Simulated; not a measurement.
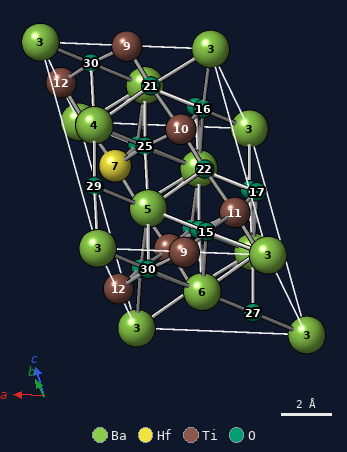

This is the input geometry for a relaxation of a defect cell of composition Ba₆HfTi₅O₁₈. Style: ball-and-stick. Shown: the cell of the calculation, from a free direction.

All numbers below come from an electronic-structure code, DFT PBEsol, scalar-relativistic, plane waves, PAW.

The input:
```yaml
crystal:
  lattice:
    - [3.9499157002, 0.0, -5.6773130363]
    - [-3.9499157002, 0.0, -5.6773130363]
    - [0.0, 8.4853545153, -2.8386565182]
  atoms:
    - { symbol: Ba, position: [0.331517391, 0.331517391, 0.6666666667] }
    - { symbol: Ba, position: [0.1648507243, 0.1648507243, 0.3333333333] }
    - { symbol: Ba, position: [0.9981840577, 0.9981840577, 1.0] }
    - { symbol: Ba, position: [0.831517391, 0.831517391, 0.6666666667] }
    - { symbol: Ba, position: [0.6648507243, 0.6648507243, 0.3333333333] }
    - { symbol: Ba, position: [0.4981840577, 0.4981840577, 0.0] }
    - { symbol: Hf, position: [0.8250937915, 0.3250937915, 0.6666666667] }
    - { symbol: Ti, position: [0.6584271249, 0.1584271249, 0.3333333333] }
    - { symbol: Ti, position: [0.4917604582, 0.9917604582, 1.0] }
    - { symbol: Ti, position: [0.3250937915, 0.8250937915, 0.6666666667] }
    - { symbol: Ti, position: [0.1584271249, 0.6584271249, 0.3333333333] }
    - { symbol: Ti, position: [0.9917604582, 0.4917604582, 1.0] }
    - { symbol: O, position: [0.6744531072, 0.1744531072, 0.8303859628] }
    - { symbol: O, position: [0.5077864405, 0.0077864405, 0.4970526295] }
    - { symbol: O, position: [0.3411197739, 0.8411197739, 0.1637192962] }
    - { symbol: O, position: [0.1744531072, 0.6744531072, 0.8303859628] }
    - { symbol: O, position: [0.0077864405, 0.5077864405, 0.4970526295] }
    - { symbol: O, position: [0.8411197739, 0.3411197739, 0.1637192962] }
    - { symbol: O, position: [0.7563127553, 0.2563127553, 0.5029473705] }
    - { symbol: O, position: [0.5896460886, 0.0896460886, 0.1696140372] }
    - { symbol: O, position: [0.4229794219, 0.9229794219, 0.8362807038] }
    - { symbol: O, position: [0.2563127553, 0.7563127553, 0.5029473705] }
    - { symbol: O, position: [0.0896460886, 0.5896460886, 0.1696140372] }
    - { symbol: O, position: [0.9229794219, 0.4229794219, 0.8362807038] }
    - { symbol: O, position: [0.5893396217, 0.5893396217, 0.6666666667] }
    - { symbol: O, position: [0.422672955, 0.422672955, 0.3333333333] }
    - { symbol: O, position: [0.2560062883, 0.2560062883, 1.0] }
    - { symbol: O, position: [0.0893396217, 0.0893396217, 0.6666666667] }
    - { symbol: O, position: [0.922672955, 0.922672955, 0.3333333333] }
    - { symbol: O, position: [0.7560062883, 0.7560062883, 1.0] }
  host:
    lattice:
      - [3.9499157002, 0.0, 0.0]
      - [0.0, 2.8284515051, 2.8386565182]
      - [0.0, -2.8284515051, 2.8386565182]
    atoms:
      - { symbol: Ba, position: [0.0, 0.0036318847, 0.0036318847] }
      - { symbol: Ti, position: [0.5, 0.5164790836, 0.5164790836] }
      - { symbol: O, position: [0.5, 0.9814797485, 0.49032186] }
      - { symbol: O, position: [0.5, 0.49032186, 0.9814797485] }
      - { symbol: O, position: [0.0, 0.4879874233, 0.4879874233] }
basis:
  ecutwfc: 420
  xc_grid: 2
kpoints:
  mp_grid: { grid: [2, 2, 2], shift: [0.5, 0.5, 0.5] }
hamiltonian:
  xc: pbesol
scf:
  occupations: { method: gaussian, width: 0.02 }
output:
  forces: true
  stress: false
  eigenvalues: true
  charged_corrections: { defect_position: [0.82509379, 0.32509379, 0.66666667] }
  write_density: true
  write_potential: true
  elf: true
  volumetric_format: npy
relax:
  adjacent_minimum: "off"
  f_tol: 0.03
  max_steps: 40
```

Run as
```bash
dft run input.yaml --threads 8 --pin off --max-ram 16384MiB --backend cpu --events-out ev --progress --plain --runs-dir out
```

What does the optimiser find from here?

After 6 geometry steps the energy has fallen by 0.730 eV per cell of the calculation. The largest force component goes from 3.2 to 0.01 eV/Å. The largest moves, 0.11 Å, are those of O13 and O19. O19 goes along [−1 −1 −2]. Largest moves by element: O 0.11 Å, Hf 0.09 Å, Ti 0.07 Å, Ba 0.04 Å. The lattice vectors keep their values. Some distances before and after: Hf7–O13 1.866 → 2.047 Å, Hf7–O19 1.866 → 2.031 Å, Ti9–O13 2.147 → 1.991 Å, Ti8–O19 2.147 → 2.019 Å. Bond angles that change, for instance: O22–Ti11–O23 174.0° → 178.6°, O13–Hf7–O19 96.2° → 91.8°, O25–Hf7–O28 170.6° → 175.0°.

History of the run:

```csv
step,"E − E(0), meV/atom","largest force component, eV/Å"
0,0.00,3.1795
1,-14.50,1.3703
2,-21.13,0.7096
3,-21.74,0.3491
4,-24.16,0.1675
5,-24.31,0.0381
6,-24.33,0.0103
```

After the run, drawn alike:

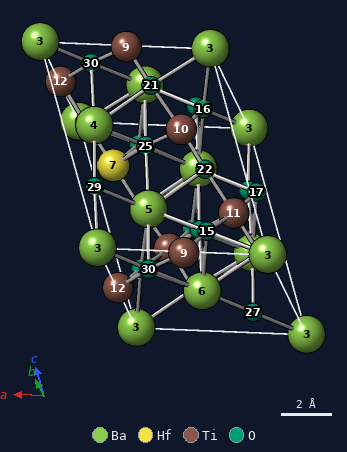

Limits of the set-up: the periodic images lie only 6.9 Å apart, so the values are limited by the cell's size.

Time and hardware: the PBEsol relaxation behind this (30 atoms in its input) needed 36 s on 8 threads of Arm Neoverse V2, with a peak memory of 1.3 GiB. The machine was shared, and the program was a development build.
